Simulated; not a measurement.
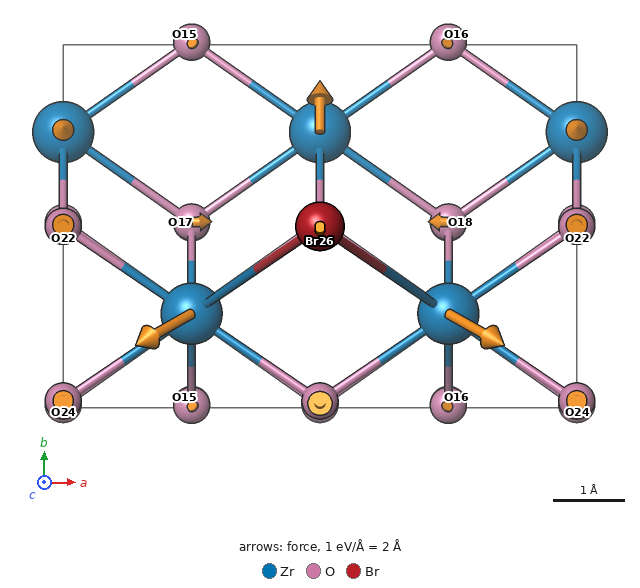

Starting geometry of a slab of composition Zr4BrO8 (cut from the Fm-3m phase) with the computed forces as orange arrows. Style: ball-and-stick. Shown: the cell of the calculation, outlined in the plane, without the vacuum (origin shifted), along the c axis.

Case: 1 Br2 a cell, upright, over a top O site. The slab is the (1 1 0) face of ZrO2 with Br2 on it. 12 atoms are held fixed.

Level of theory: DFT PBE, scalar-relativistic, plane waves, PAW. Settings: plane-wave cutoff 420 eV; k-point mesh 2 × 3 × 1; occupations gaussian; smearing width 0.05 eV; no spin polarisation; dipole correction; atoms relaxed in a fixed cell; force threshold 0.04 eV/Å; at most 100 steps.

> Is this structure relaxed? If not, where do the atoms go?

It isn't relaxed: the largest force vector, on Zr atoms, is 0.59 eV/Å. The final displacements have little in common with the starting forces (cosine between the two patterns 0.25). The energy falls by 0.199 eV per cell of the calculation in 8 accepted moves (9 points after the start). Largest force component left free by the constraints: 0.49 eV/Å at the start, 0.017 eV/Å at the end. 1 step only repeated the SCF at the same geometry. A Br atom moves most: 0.94 Å at 58° to the normal (−c side). Largest moves by element: Br 0.94 Å, O 0.09 Å, Zr 0.06 Å. The cell doesn't change. Near-neighbour distances that change, for instance: Br–O 2.800 → 2.363 Å, Br–Zr 3.754 → 3.321 Å, Zr–Zr 3.433 → 3.511 Å, O–Zr 2.393 → 2.337 Å. Bond angles that change, for instance: O–Zr–O 116.3° → 111.7°, O–Zr–O 166.9° → 170.6°, Zr–O–Zr 110.5° → 114.2°.

Limits of the set-up: the periodic images lie only 5.1 Å apart, so the values are limited by the cell's size.

The PBE relaxation behind this (26 atoms in its input) took 3.1 min of wall time on 4 threads of Intel Xeon Platinum 8259CL (Skylake/Cascade Lake), with a peak memory of 2.2 GiB. Launch command: `dft run input.yaml --threads 4 --pin off --max-ram 10240MiB --backend cpu --events-out ev --progress --plain --runs-dir out`. The host was shared, and the program was a development build.
